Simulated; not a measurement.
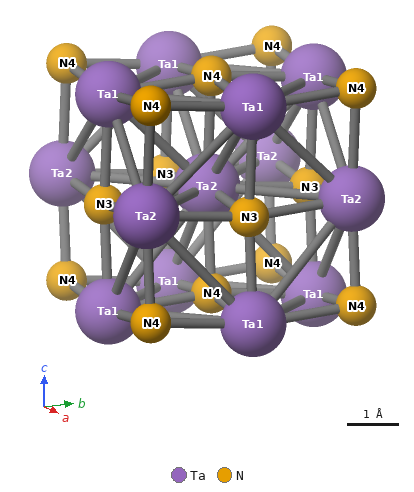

Figure 1. The starting structure (ball-and-stick view of the cell 2 times as large as that of the calculation, set on its symmetry axes, seen slightly off an axis; atoms are numbered from 1 in the order of the input). An atom can appear more than once, as a periodic image.

# TaN: geometry relaxation (part 1 of 2)

- system: TaN (C2/m, 4 atoms in the cell)
- method: DFT PBE, scalar-relativistic, plane waves, PAW, PAW set soft_1, no spin polarisation

The structure derives from an entry of the Crystallography Open Database. Figures and captions count atoms from 1; the log counts them from 0 in places.

Log:
```
Warning: output.stress: scf.convergence.dr2_threshold = 1e-7 eV (the SCF's general default) is looser than the 4e-10 eV advised for a printed stress (1e-10 eV for each atom of the cell: 4). What an SCF threshold leaves in a stress goes as its square root, and in the free energy as the threshold itself, and one threshold admits the most on a small cell: of the crystals measured, under no hybrid functional and no lock of the moments, on runs that ended without the residual-converged pass, on stresses that held no estimate of that error, the worst erred by over 100 MPa in a component at 1e-7 eV an atom and by under 5 at 1e-10. Every solve of this run answers to scf.convergence.dr2_threshold, and the tensor of one is reported: a single SCF on the reported geometry and on this run's grids (its basis.xc_grid and basis.ecutrho_ratio typed), with scf.convergence.dr2_threshold at 4e-10 eV or tighter, prints it and tightens no other solve. Else set scf.convergence.dr2_threshold to 4e-10 eV or tighter. The threshold is an SCF's pass mark: one that does not reach it within its budget of iterations ends unconverged, or closes short of it on a stop that the run arms, and scf.convergence.dr2_threshold's page says what that costs each kind of run
Engine: dft, aarch64-unknown-linux-gnu
Pseudopotentials: kind: paw
Pseudopotential: Ta, paw, valence charge 13, recommended cutoff 420 eV (normal), [file]
Pseudopotential: N, paw, valence charge 5, recommended cutoff 420 eV (normal), [file]
Functional definition: PBE
  parameter kappa = 0.804
  parameter beta = 0.06672455060314922
  exchange = pbe_x(kappa = kappa, mu = beta*pi^2/3)
  correlation = pbe_c(beta = beta)
Crystal: 4 atoms, lattice volume = 43.065 Å³
Basis set: ecut = 520 eV, 1149 PW (Γ), exchange–correlation on 48×48×72 points (8 copies of the dense FFT grid, shifted against one another)
Bands: 22, of which v1, the nominal top of the filled ones, is band 18 counted from 1 (17 counted from 0)
Symmetry: 4 space group operations
Space group: C2/m (ITA 12), of the structure as read, at distance tolerance 3.5e-5 Å
k-points: 534 of 1960
Non-local potential: Ta, projectors of the file, l = 0: 3, l = 1: 2, l = 2: 2, l = 3: 1
Non-local potential: N, projectors of the file, l = 0: 2, l = 1: 2, l = 2: 1
PAW form: soft (Blöchl's): semilocal exchange-correlation on the pseudo side does not see the compensation charge
PAW one-centre angular grid: Ta, 590 points (default); XC on 64 Gauss nodes
PAW one-centre angular grid: N, 110 points (default); XC on 64 Gauss nodes
Initial density: superposition of atomic densities (chi_scale 0.1, normalization cell, long waves kept (reshape's long-wave potential 0.01 eV rms))
Initial wavefunctions: pseudopotential atomic-orbital guess
Functional: x = pbe(κ = 0.804, μ = 0.2195149727645171), c = pbe(β = 0.06672455060314922)
SCF iter   1: F=—  HF=-20638.237997 eV  |F-HF|=—  |Δ(HF+E_count)|=         —  Δρ=5.49e-2  dr2=1.39e0  ethr=3.10e-3  ⟨swp⟩=4.7  Hψ=50465  notcnv=0
preconditioner: auto → Kerker (q_TF=auto, 2.648 Å⁻¹)  [metal: Δε(μ)=0.001 eV  Ē_g=9.866 eV  σ=0.150 eV  W_gap=0.00  n_scr=14 (ndim 8)  ℏωp=25.3 eV  f_vac=0.000  D(μ)=1.41/eV (n_scr^D=6)]
SCF iter   2: F=—  HF=-20637.998715 eV  |F-HF|=—  |Δ(HF+E_count)|=   2.39e-1  Δρ=2.86e-2  dr2=2.63e-1  ethr=3.10e-3  ⟨swp⟩=2.5  Hψ=20975  notcnv=0  defer=31
SCF iter   3: F=—  HF=-20637.970224 eV  |F-HF|=—  |Δ(HF+E_count)|=   2.85e-2  Δρ=1.19e-2  dr2=6.30e-2  ethr=7.30e-4  ⟨swp⟩=1.0  Hψ=11743  notcnv=0  defer=31
SCF iter   4: F=—  HF=-20637.959160 eV  |F-HF|=—  |Δ(HF+E_count)|=   1.11e-2  Δρ=1.62e-3  dr2=2.01e-3  ethr=1.75e-4  ⟨swp⟩=2.1  Hψ=16108  notcnv=0  defer=31
SCF iter   5: F=—  HF=-20637.958753 eV  |F-HF|=—  |Δ(HF+E_count)|=   4.07e-4  Δρ=3.26e-4  dr2=6.05e-5  ethr=5.57e-6  ⟨swp⟩=2.0  Hψ=16714  notcnv=0  defer=31
SCF iter   6: F=-20637.958745 eV  HF=-20637.958745 eV  |F-HF|=3.95e-7  |Δ(HF+E_count)|=   7.96e-6  Δρ=5.54e-5  dr2=1.09e-6  ethr=6.94e-9  ⟨swp⟩=9.5  Hψ=97369  notcnv=0
SCF 1 converged in 6 iterations: F = -20637.958745 eV  dr2 = 1.09e-6
  greatest PAW one-centre occupation: 0.999 electrons in one spin orbital (limit 2), on the Ta atom at site 1 (counted from 0), in its partial waves of l = 0
relax step   1: F+E_penalty+E_count = -20637.95874504 eV  Δ(F+E_penalty+E_count) = +0.000e0 eV  max|allowed force component| = 1.139e0 eV/Å  Δτ_max = 0.0000 Å  (6 SCF iters, dr2 threshold 2.50e-6 eV, accepted)
Initial density: handed on by an earlier stage of this run
Initial wavefunctions: those handed on with the density
iter 1 solved again at ethr=2.66e-4 eV; its pass at ethr=3.10e-3 eV (dr2=9.57e-2 eV) is discarded
SCF iter   1: F=—  HF=-20638.052534 eV  |F-HF|=—  |Δ(HF+E_count)|=         —  Δρ=1.06e-2  dr2=9.62e-2  ethr=2.66e-4  ⟨swp⟩=1.0  Hψ=47144  notcnv=0  defer=20
preconditioner: auto → Kerker (q_TF=auto, 2.648 Å⁻¹)  [metal: Δε(μ)=0.002 eV  Ē_g=9.463 eV  σ=0.150 eV  W_gap=0.01  n_scr=14 (ndim 8)  ℏωp=25.3 eV  f_vac=0.000  D(μ)=1.50/eV (n_scr^D=14)]
SCF iter   2: F=—  HF=-20638.037426 eV  |F-HF|=—  |Δ(HF+E_count)|=   1.51e-2  Δρ=6.20e-3  dr2=3.95e-2  ethr=2.66e-4  ⟨swp⟩=1.0  Hψ=11729  notcnv=0  defer=20
SCF iter   3: F=—  HF=-20638.026257 eV  |F-HF|=—  |Δ(HF+E_count)|=   1.12e-2  Δρ=2.62e-3  dr2=5.13e-3  ethr=1.10e-4  ⟨swp⟩=2.0  Hψ=16042  notcnv=0  defer=20
SCF iter   4: F=—  HF=-20638.024992 eV  |F-HF|=—  |Δ(HF+E_count)|=   1.26e-3  Δρ=8.67e-4  dr2=2.34e-4  ethr=1.43e-5  ⟨swp⟩=2.0  Hψ=16847  notcnv=0  defer=20
SCF iter   5: F=—  HF=-20638.024951 eV  |F-HF|=—  |Δ(HF+E_count)|=   4.04e-5  Δρ=1.90e-4  dr2=1.89e-5  ethr=2.25e-7  ⟨swp⟩=10.4  Hψ=102922  notcnv=0
SCF iter   6: F=-20638.024948 eV  HF=-20638.024948 eV  |F-HF|=4.23e-8  |Δ(HF+E_count)|=   3.62e-6  Δρ=2.87e-5  dr2=2.87e-7  ethr=5.26e-8  ⟨swp⟩=11.7  Hψ=93774  notcnv=0
SCF 2 converged in 6 iterations: F = -20638.024948 eV  dr2 = 2.87e-7
relax step   2: F+E_penalty+E_count = -20638.02494782 eV  Δ(F+E_penalty+E_count) = -6.620e-2 eV  max|allowed force component| = 1.682e-1 eV/Å  Δτ_max = 0.0605 Å  (6 SCF iters, dr2 threshold 8.11e-5 eV, accepted)
SCF iter   1: F=—  HF=-20638.029866 eV  |F-HF|=—  |Δ(HF+E_count)|=         —  Δρ=2.18e-3  dr2=2.14e-3  ethr=1.87e-4  ⟨swp⟩=2.0  Hψ=24996  notcnv=0  defer=9
preconditioner: auto → Kerker (q_TF=auto, 2.648 Å⁻¹)  [metal: Δε(μ)=0.003 eV  Ē_g=9.510 eV  σ=0.150 eV  W_gap=0.01  n_scr=14 (ndim 8)  ℏωp=25.3 eV  f_vac=0.000  D(μ)=1.52/eV (n_scr^D=14)]
SCF iter   2: F=—  HF=-20638.029558 eV  |F-HF|=—  |Δ(HF+E_count)|=   3.09e-4  Δρ=1.26e-3  dr2=7.79e-4  ethr=5.93e-6  ⟨swp⟩=1.0  Hψ=16026  notcnv=0  defer=9
SCF iter   3: F=—  HF=-20638.029270 eV  |F-HF|=—  |Δ(HF+E_count)|=   2.88e-4  Δρ=3.81e-4  dr2=1.00e-4  ethr=2.16e-6  ⟨swp⟩=2.2  Hψ=16233  notcnv=0  defer=9
SCF iter   4: F=—  HF=-20638.029246 eV  |F-HF|=—  |Δ(HF+E_count)|=   2.39e-5  Δρ=1.10e-4  dr2=5.51e-6  ethr=2.79e-7  ⟨swp⟩=2.0  Hψ=16652  notcnv=0  defer=9
SCF iter   5: F=-20638.029245 eV  HF=-20638.029245 eV  |F-HF|=1.15e-8  |Δ(HF+E_count)|=   1.03e-6  Δρ=1.72e-5  dr2=9.00e-8  ethr=4.91e-9  ⟨swp⟩=11.3  Hψ=93124  notcnv=0
SCF 3 converged in 5 iterations: F = -20638.029245 eV  dr2 = 9.00e-8
relax step   3: F+E_penalty+E_count = -20638.02924512 eV  Δ(F+E_penalty+E_count) = -4.297e-3 eV  max|allowed force component| = 4.922e-2 eV/Å  Δτ_max = 0.0161 Å  (5 SCF iters, dr2 threshold 1.77e-6 eV, accepted)
SCF iter   1: F=—  HF=-20638.029652 eV  |F-HF|=—  |Δ(HF+E_count)|=         —  Δρ=3.78e-4  dr2=7.53e-5  ethr=2.25e-6  ⟨swp⟩=2.0  Hψ=25704  notcnv=0
preconditioner: auto → Kerker (q_TF=auto, 2.648 Å⁻¹)  [metal: Δε(μ)=0.004 eV  Ē_g=9.506 eV  σ=0.150 eV  W_gap=0.02  n_scr=14 (ndim 8)  ℏωp=25.3 eV  f_vac=0.000  D(μ)=1.51/eV (n_scr^D=14)]
SCF iter   2: F=—  HF=-20638.029523 eV  |F-HF|=—  |Δ(HF+E_count)|=   1.30e-4  Δρ=2.33e-4  dr2=3.12e-5  ethr=2.09e-7  ⟨swp⟩=1.0  Hψ=16020  notcnv=0
SCF iter   3: F=—  HF=-20638.029512 eV  |F-HF|=—  |Δ(HF+E_count)|=   1.01e-5  Δρ=3.67e-5  dr2=5.70e-7  ethr=8.66e-8  ⟨swp⟩=2.0  Hψ=16462  notcnv=0
SCF iter   4: F=-20638.029512 eV  HF=-20638.029512 eV  |F-HF|=4.78e-8  |Δ(HF+E_count)|=   5.86e-8  Δρ=1.57e-5  dr2=8.98e-8  ethr=4.21e-10  ⟨swp⟩=9.8  Hψ=84316  notcnv=0
SCF 4 converged in 4 iterations: F = -20638.029512 eV  dr2 = 8.98e-8
relax step   4: F+E_penalty+E_count = -20638.02951228 eV  Δ(F+E_penalty+E_count) = -2.672e-4 eV  max|allowed force component| = 1.515e-2 eV/Å  Δτ_max = 0.0030 Å  (4 SCF iters, dr2 threshold 1.51e-7 eV, accepted)
SCF iter   1: F=—  HF=-20638.029662 eV  |F-HF|=—  |Δ(HF+E_count)|=         —  Δρ=4.16e-4  dr2=4.99e-5  ethr=1.72e-6  ⟨swp⟩=2.0  Hψ=25632  notcnv=0
preconditioner: auto → Kerker (q_TF=auto, 2.648 Å⁻¹)  [metal: Δε(μ)=0.001 eV  Ē_g=9.508 eV  σ=0.150 eV  W_gap=0.00  n_scr=14 (ndim 8)  ℏωp=25.3 eV  f_vac=0.000  D(μ)=1.50/eV (n_scr^D=14)]
SCF iter   2: F=—  HF=-20638.029537 eV  |F-HF|=—  |Δ(HF+E_count)|=   1.25e-4  Δρ=2.37e-4  dr2=1.90e-5  ethr=1.39e-7  ⟨swp⟩=1.0  Hψ=16020  notcnv=0
SCF iter   3: F=—  HF=-20638.029532 eV  |F-HF|=—  |Δ(HF+E_count)|=   5.45e-6  Δρ=3.28e-5  dr2=4.55e-7  ethr=5.28e-8  ⟨swp⟩=2.0  Hψ=16417  notcnv=0
SCF iter   4: F=-20638.029532 eV  HF=-20638.029532 eV  |F-HF|=4.03e-8  |Δ(HF+E_count)|=   8.65e-8  Δρ=1.50e-5  dr2=7.39e-8  ethr=2.78e-10  ⟨swp⟩=9.8  Hψ=82285  notcnv=0
SCF 5 converged in 4 iterations: F = -20638.029532 eV  dr2 = 7.39e-8
relax step   5: F+E_penalty+E_count = -20638.02953154 eV  Δ(F+E_penalty+E_count) = -1.926e-5 eV  max|allowed force component| = 6.304e-3 eV/Å  Δτ_max = 0.0028 Å  (4 SCF iters, accepted)
```

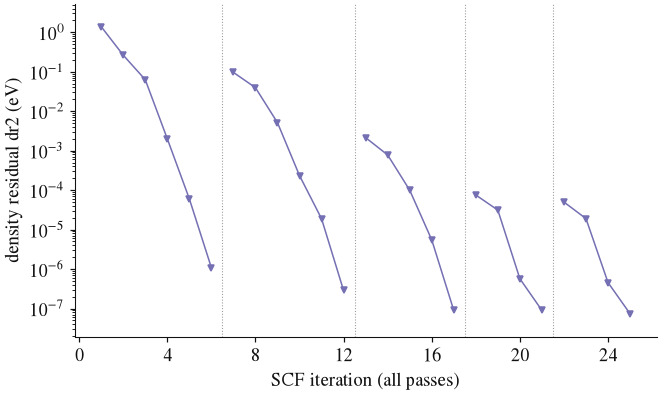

Figure 2. Convergence of the self-consistent field: density residual dr2 against the SCF iteration. The dotted lines part the SCF passes of the relaxation: geometry steps, rejected trials and re-solves on a re-selected basis. The 5 passes take 4 to 6 iterations each, 25 in all.

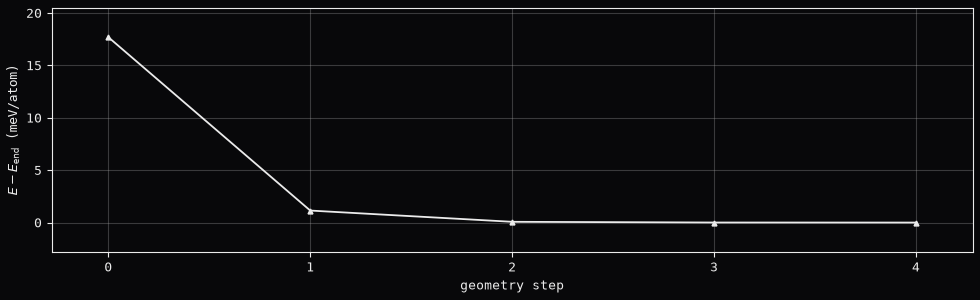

Figure 3. Progress of the relaxation, step by step (the first geometry is step 0 here and step 1 in the log).

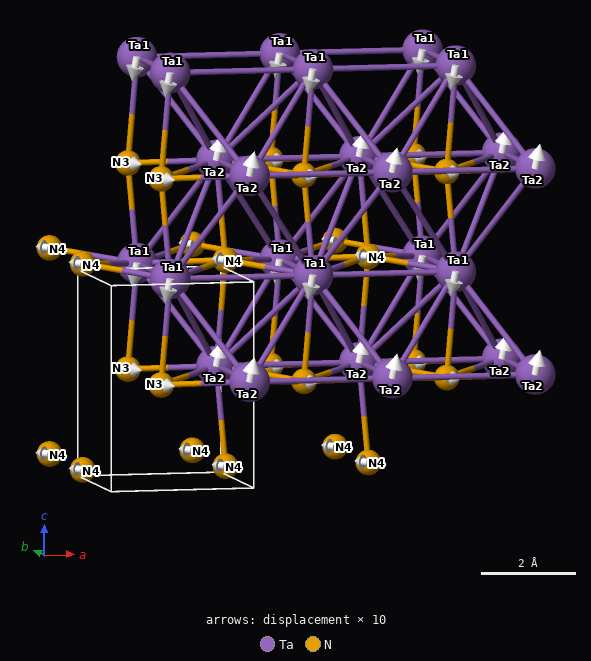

Figure 4. The starting structure with the displacements as white arrows, magnified 10 times (ball-and-stick view of the cell of the calculation, repeated 3 × 2 × 2, seen slightly off an axis). Over 4 geometry steps the energy falls by 17.7 meV per atom. The largest force component goes from 1.1 to 0.0063 eV/Å. The largest moves, 0.055 Å, are those of Ta1 and Ta2. By element the largest moves are Ta 0.055 Å, N 0.035 Å. The lattice vectors keep their values. Among the contacts that change: Ta1–Ta2 3.066 → 3.164 Å, Ta1–N3 2.295 → 2.239 Å, Ta1–N4 2.205 → 2.233 Å. Among the angles that change: Ta1–N4–Ta2 89.0° → 91.9°, Ta1–N4–Ta1 169.8° → 167.0°, Ta2–N4–Ta2 168.3° → 170.7°. The space group stays C2/m (No. 12). (Atoms are counted from 1 in the order of the input.)

Cost: the PBE relaxation behind this (4 atoms in its input) needed 2.7 min (wall time) on 2 threads of Arm Neoverse N1, with a peak memory of 0.75 GiB. Command: `dft run input.yaml --threads 2 --pin off --max-ram 4096MiB --backend cpu --events-out ev --progress --plain --runs-dir out`. The host was shared, and the program was a development build.
